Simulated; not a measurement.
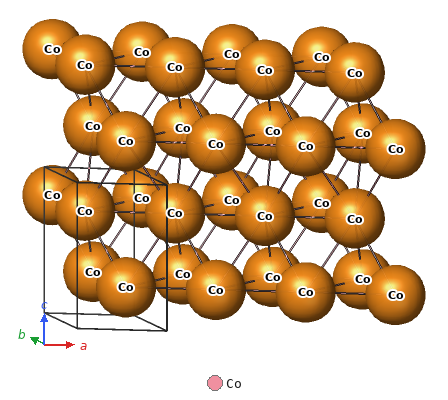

The picture shows: Co. Isosurface of the spin density (up minus down) at +0.1 e/Å³ (orange), seen slightly off an axis. Sticks mark near contacts.

Space group P-3m1; a cell that goes back to a database of computed crystals (as listed there, or changed since), not necessarily the ambient phase; not relaxed (largest force 0.4 eV/Å); computed pressure about −18 GPa in this cell; spin-polarised.

These are results of DFT, LDA, PAW with the program's default frozen-core files, scalar-relativistic, not measurements.

In a PAW calculation such maps are meaningful between the atoms, not at the nuclei.

```cif
data_structure
_symmetry_space_group_name_H-M 'P 1'
_symmetry_Int_Tables_number 1
_cell_length_a 2.4874
_cell_length_b 2.4874
_cell_length_c 4.0633
_cell_angle_alpha 90.000
_cell_angle_beta 90.000
_cell_angle_gamma 120.000
_cell_volume 21.77
loop_
_atom_site_label
_atom_site_type_symbol
_atom_site_fract_x
_atom_site_fract_y
_atom_site_fract_z
_atom_site_occupancy
Co1 Co 0.66667 0.33333 0.25986 1
Co2 Co 0.33333 0.66667 0.74014 1
```

Q: Describe the spin distribution.

A: The largest spin moments sit on Co: +1.6 μB (×2) in one cell of 2 atoms: parallel moments (a ferromagnetic arrangement) in this solution. The cell of the calculation (2 atoms) carries 3.2 μB of net spin moment.

A run of the calculation behind this (2 atoms in its input) took 7 s of wall time on 2 threads of Intel Xeon 6975P-C (Granite Rapids), with a peak memory of 0.47 GiB. Command: `dft run input.yaml --threads 2 --pin off --max-ram 5120MiB --backend cpu --events-out ev --progress --plain --runs-dir out`. The host was shared with other jobs. The program was a development build.
